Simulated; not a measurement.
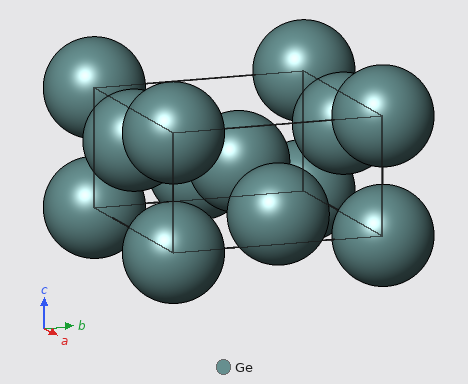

We look at a space-filling model of the crystal slightly off an axis. The parallelepiped is the conventional unit cell.

Ge, β-tin type, space group I4_1/amd (No. 141), a = 5.207 Å, b = 5.207 Å, c = 2.846 Å, α = 90.00°, β = 90.00°, γ = 90.00°. The cell started as a structure listed in the Materials Project. Earlier steps of the study may have refined or changed the cell and positions. A calculation with the program used it as input.

This one geometry was computed with an electronic-structure code (DFT, plane waves, PAW) at four levels of theory: PBEsol, PBE, r2SCAN and PBE with spin-orbit coupling.

Which level gives the highest pressure at this volume, and what does that say about its equilibrium volume?

Answer. Highest: PBE (0.0 GPa) and PBE with spin-orbit coupling (0.0 GPa), which points to the largest equilibrium volume. Lowest, with the smallest volume: PBEsol (-3.6 GPa). Levels within 0.5 GPa of each other can't be told apart.

How does the band gap change with the level of theory?

Answer. All levels give a metal.

Collect the results in a table.

Answer.
| level | cutoff (eV) | k-mesh of the run's cell | gap (eV) | pressure (GPa) |
| --- | --- | --- | --- | --- |
| PBEsol | 420 | 16×16×16 | metal | -3.6 |
| PBE | 420 | 16×16×16 | metal | 0.0 |
| r2SCAN | 500 | 16×16×16 | metal | -2.4 |
| PBE with spin-orbit coupling | 420 | 16×16×16 | metal | 0.0 |

Gaps are taken on the k-mesh, the band path or extra points of each run.

Wall-clock times with 2 atoms in the input: PBEsol single point, 54 s; PBE single point, 55 s; r2SCAN single point, 91 s; PBE single point with spin-orbit coupling, 1.7 min. They ran on one thread of Arm Neoverse V1. Launch command: `dft run input.yaml --threads 1 --pin off --max-ram 2560MiB --backend cpu --events-out ev --progress --plain --runs-dir out`. The times give a sense of scale, and aren't a controlled comparison. The hosts were shared with other jobs. The program was a development build.
